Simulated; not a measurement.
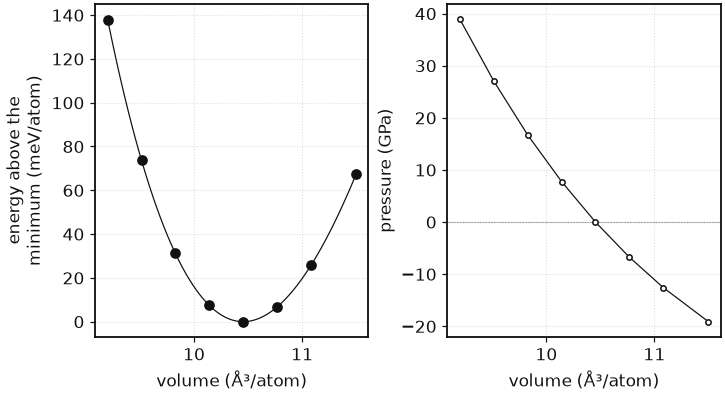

**Figure.** Energy above the minimum and pressure against volume for Si₃N₄, space group P6_3/m (No. 176).

A third-order Birch–Murnaghan fit gives V0 = 10.46 Å³/atom, B0 = 240 GPa and B′ = 3.7. The energy above the minimum is 138.0 meV/atom at volume 9.200 Å³/atom and 67.3 meV/atom at 11.500 Å³/atom; the lowest computed point is at volume 10.455 Å³/atom (0.0 meV/atom). The pressure falls from 38.89 GPa at volume 9.200 Å³/atom to −19.11 GPa at 11.500 Å³/atom, and changes sign near 10.46 Å³/atom.

How it was computed, with an electronic-structure code: third-order Birch-Murnaghan fit to density functional energies at scaled volumes of the given relaxed cell, shape and atoms relaxed at each volume (as far as symmetry leaves them free); energies count from the fitted minimum; plane waves with PAW datasets, Γ-centred k mesh. Level: PBE with D3(BJ), no spin polarisation.

wave cutoff 420 eV; k mesh 6×6×8; occupations Gaussian; smearing width 0.02 eV.

Cell as given: a = 7.619 Å, b = 7.619 Å, c = 2.911 Å, α = 90.00°, β = 90.00°, γ = 120.00°; 14 atoms.

Caveats: structure snapped to symmetry.

Wall-clock times with 14 atoms in the input, where recorded: PBE+D3(BJ) cell relaxation, 40 s; PBE+D3(BJ) fixed-volume relaxation (7 runs), 44 to 60 s each. They ran on 4 threads of Intel Xeon at 2.5 GHz (Skylake/Cascade Lake). Each time covers all that its run computed. The hosts were shared, and the program was a development build.
